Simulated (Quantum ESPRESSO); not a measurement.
## Energy of BeTe along an even scaling of the cell

System: BeTe (2 atoms in the cell).
Method: Kohn-Sham DFT of a periodic cell, rev-vdW-DF2, PseudoDojo 0.4.1 SR PBE standard, no spin polarisation (Quantum ESPRESSO 7.5).

The 7 runs differ only in the geometry, by an even scaling of the cell at fixed fractional positions. The structure derives from an entry of the Crystallography Open Database.

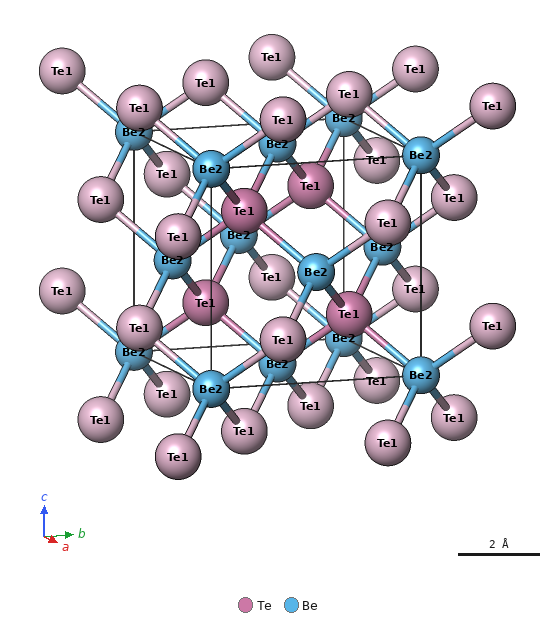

Figure 1. The structure of run 4 (ball-and-stick view of the cell 4 times as large as that of the calculation, set on its symmetry axes, seen slightly off an axis; neighbours outside the cell are drawn fainter; atoms are numbered from 1 in the order of the input).

## Input of run 4
```
&CONTROL
  calculation = 'scf'
  prefix = 'pwscf'
  outdir = './tmp'
  pseudo_dir = './pseudo'
  tprnfor = .true.
  tstress = .true.
  disk_io = 'nowf'
/
&SYSTEM
  ibrav = 0
  nat = 2
  ntyp = 2
  ecutwfc = 88
  nbnd = 16
  input_dft = 'vdw-df2-b86r'
  occupations = 'smearing'
  smearing = 'fd'
  degauss = 0.00367493
/
&ELECTRONS
  conv_thr = 4d-10
  electron_maxstep = 120
  mixing_beta = 0.5
/
ATOMIC_SPECIES
Te   127.6000 Te.upf
Be     9.0122 Be.upf
CELL_PARAMETERS angstrom
   0.0000000000    2.7700000000    2.7700000000
   2.7700000000    0.0000000000    2.7700000000
   2.7700000000    2.7700000000    0.0000000000
ATOMIC_POSITIONS crystal
Te     0.7500000000    0.7500000000    0.7500000000
Be     0.0000000000    0.0000000000    0.0000000000
K_POINTS automatic
8 8 8 0 0 0
```

Command:
```bash
OMP_NUM_THREADS=1 pw.x -in pw.in > pw.out
```

Run 2 differs from it as follows:
```diff
-   0.0000000000    2.7700000000    2.7700000000
-   2.7700000000    0.0000000000    2.7700000000
-   2.7700000000    2.7700000000    0.0000000000
+   0.0000000000    2.7325629784    2.7325629784
+   2.7325629784    0.0000000000    2.7325629784
+   2.7325629784    2.7325629784    0.0000000000
```

## Results, with one run withheld

```tsv
run	volume per atom (Å³)	free energy per atom, from the lowest run given (meV)	pressure (GPa)	gap on the mesh (eV)
1	19.979	61.78	8.70	1.76
2	20.404	?	?	?
3	20.829	25.16	5.17	1.87
4	21.254	13.43	3.66	1.92
5	21.679	5.56	2.27	1.97
6	22.104	1.18	1.01	2.01
7	22.529	0.00	−0.13	2.06
```

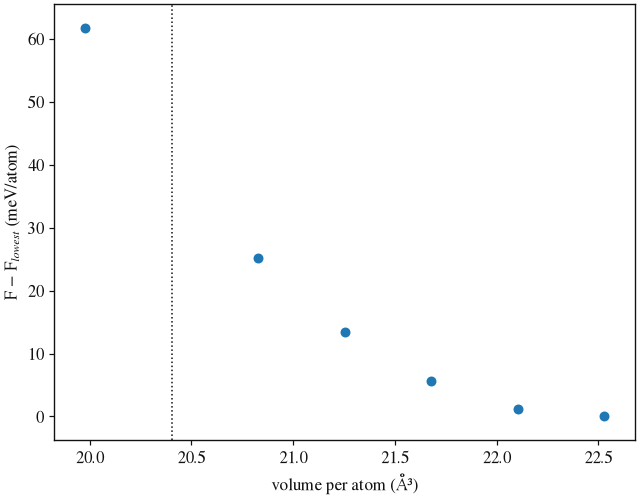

Figure 2. Free energy per atom of the runs given; the dotted line marks run 2.

What should run 2 give?

A cubic polynomial in V^(−2/3) (the Birch–Murnaghan form), fitted to the 6 runs given, misses them by under 0.01 meV per atom. With x = V^(−2/3) − 0.12986 Å⁻², it reads F = 10.932 + 5059.2 x + 5.842e+05 x² − 40481 x³ (meV per atom). At run 2 it gives 41.13 meV per atom, and the run itself gives 41.14. The slope of the fit gives a pressure −dF/dV of 6.87 GPa there, and the run prints 6.85 GPa. The fit has its minimum at 22.484 Å³ per atom, where V d²F/dV² gives 58.4 GPa: the bulk modulus at this level, since symmetry fixes the shape and the positions. The gap on the mesh goes, without turning, from 1.76 eV in run 1 to 2.06 eV in run 7; run 2 has 1.82 eV. These are gaps of this functional on this mesh, which can miss the band edges; they aren't the measured gap.

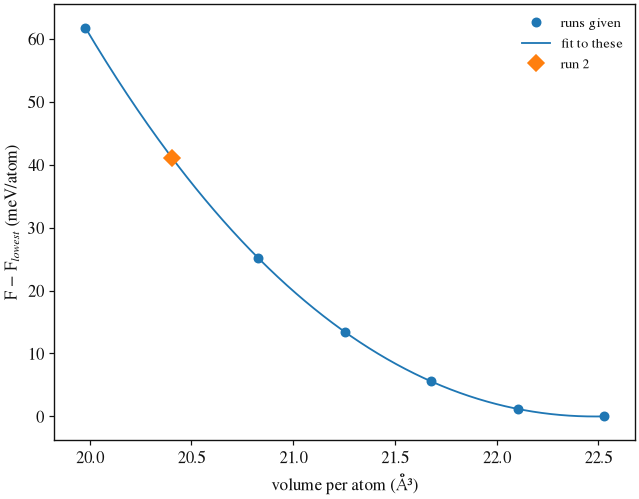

Figure 3. The fit and the withheld run.

## Some lines of the output (run 2)
```
[...]
     unit-cell volume          =     275.3830 (a.u.)^3
     number of k points=    29  Fermi-Dirac smearing, width (Ry)=  0.0037
     total energy              =    -237.59715350 Ry
     total energy              =    -237.59905805 Ry
     total energy              =    -237.59940143 Ry
     total energy              =    -237.59942672 Ry
     total energy              =    -237.59942803 Ry
     total energy              =    -237.59942808 Ry
     the Fermi energy is     9.8355 ev
!    total energy              =    -237.59942808 Ry
     The total energy is F=E-TS. E is the sum of the following terms:
     Computing stress (Cartesian axis) and pressure
          total   stress  (Ry/bohr**3)                   (kbar)     P=       68.52
```

Notes: Also noted for this run: potentials made for another functional. Points of doubt noted for this run: potentials made for another functional.

Run times: 7 timed runs behind this (rev-vdW-DF2 single point; inputs of 2 atoms) took 80 to 81 s of wall time each (median 80 s), on one thread of Arm Neoverse V2. The hosts were shared with other jobs, which can slow a run.
